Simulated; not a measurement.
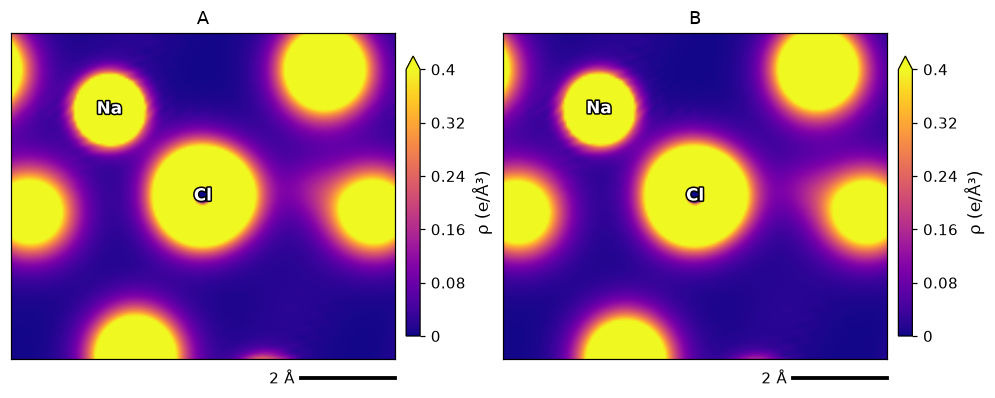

Na3YCl6. The valence charge density (pseudo) of two cells that differ in size, on the (100) plane of each (indices in the axes of the calculation cell), at one length scale and on one colour scale; one has 26.5 and the other 27.6 Å³ an atom.

Level of theory: DFT PBE, scalar-relativistic, plane waves, PAW.

The density is the valence pseudo-density of a PAW calculation; it isn't the true density close to the nuclei.

The larger cell:

```
CELL_PARAMETERS angstrom
3.56132 2.05613 6.28787
-3.56132 2.05613 6.28787
0.00000 -4.11226 6.28787
ATOMIC_POSITIONS crystal
Na 0.80133 0.80133 0.80133
Na 0.50000 0.50000 0.50000
Na 0.19867 0.19867 0.19867
Y 0.00000 0.00000 0.00000
Cl 0.21973 0.62964 0.89340
Cl 0.89340 0.21973 0.62964
Cl 0.62964 0.89340 0.21973
Cl 0.37036 0.10660 0.78027
Cl 0.10660 0.78027 0.37036
Cl 0.78027 0.37036 0.10660
```

The smaller cell: a = 7.403 Å, b = 7.403 Å, c = 7.403 Å, α = 56.64°, β = 56.64°, γ = 56.64°.

> Which is the denser cell? Describe the effect of the change.

Panel A is the smaller cell, by 4 % in volume. From the larger cell to the smaller, the shortest Na–Cl contact goes from 2.78 to 2.74 Å, and the density at its midpoint from 0.14 to 0.16 e/Å³; the pressure goes from 0.0 to 1.0 GPa.

Cost: of two timed runs behind this (PBE single point; inputs of 10 atoms), the shorter took 16 s of wall time and the longer 1.9 min, on 2 threads of Arm Neoverse V2. Launch command: `dft run input.yaml --threads 2 --pin off --max-ram 5120MiB --backend cpu --events-out ev --progress --plain --runs-dir out`. The hosts were shared with other jobs. The program was a development build.
